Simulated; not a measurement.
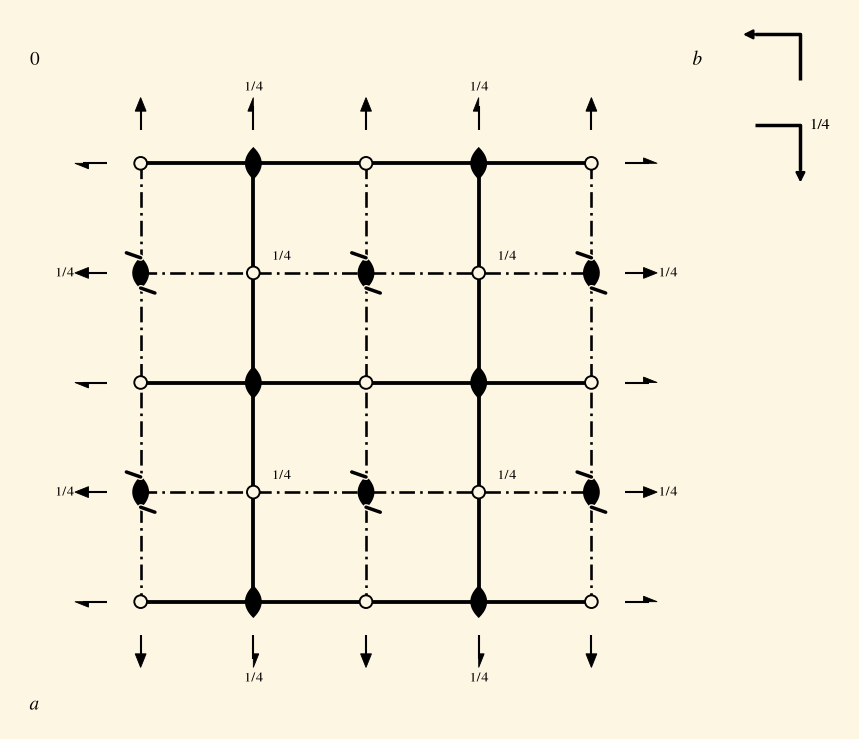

Symmetry elements of a space group, projected down c, computed from the operations of a computed or model structure of composition Mg2SnO4.

Graphical symbols as in the International Tables (origin upper left, heights as fractions; handed screw axes are marked by their printed symbols).

Identify the space group.

Answer. Imma, No. 74; body-centred orthorhombic, point group mmm, 16 general positions a cell.

List the elements shown.

Answer. 2₁ axes along c at (1/4, 0), (1/4, 1/2), (3/4, 0), (3/4, 1/2); 2 axes along c at (0, 1/4), (0, 3/4), (1/2, 1/4), (1/2, 3/4); inversion centres at (0, 0), (0, 1/2), (1/4, 1/4; c height 1/4), (1/4, 3/4; c height 1/4), (1/2, 0), (1/2, 1/2), (3/4, 1/4; c height 1/4), (3/4, 3/4; c height 1/4); mirror planes normal to a, at x = 0, 1/2; n glide planes normal to a, at x = 1/4, 3/4; n glide planes normal to b, at y = 0, 1/2; mirror planes normal to b, at y = 1/4, 3/4; a b glide plane normal to c at height 0; an a glide plane normal to c at height 1/4; 2 axes along a at height 0; 2 axes along b at height 1/4; 2₁ axes along a at height 1/4; 2₁ axes along b at height 0. Heights repeat every half period; positions are (a, b) fractions, modulo 1.

Timing: the PBE cell relaxation behind this (14 atoms in its input) needed 75 s (wall time) on one thread of Intel Xeon Platinum 8488C (Sapphire Rapids), with a peak memory of 0.79 GiB. Launch command: `dft run input.yaml --threads 1 --pin off --max-ram 2560MiB --backend cpu --events-out ev --progress --plain --runs-dir out`. The host was shared, so the time is rough. The program was a development build.
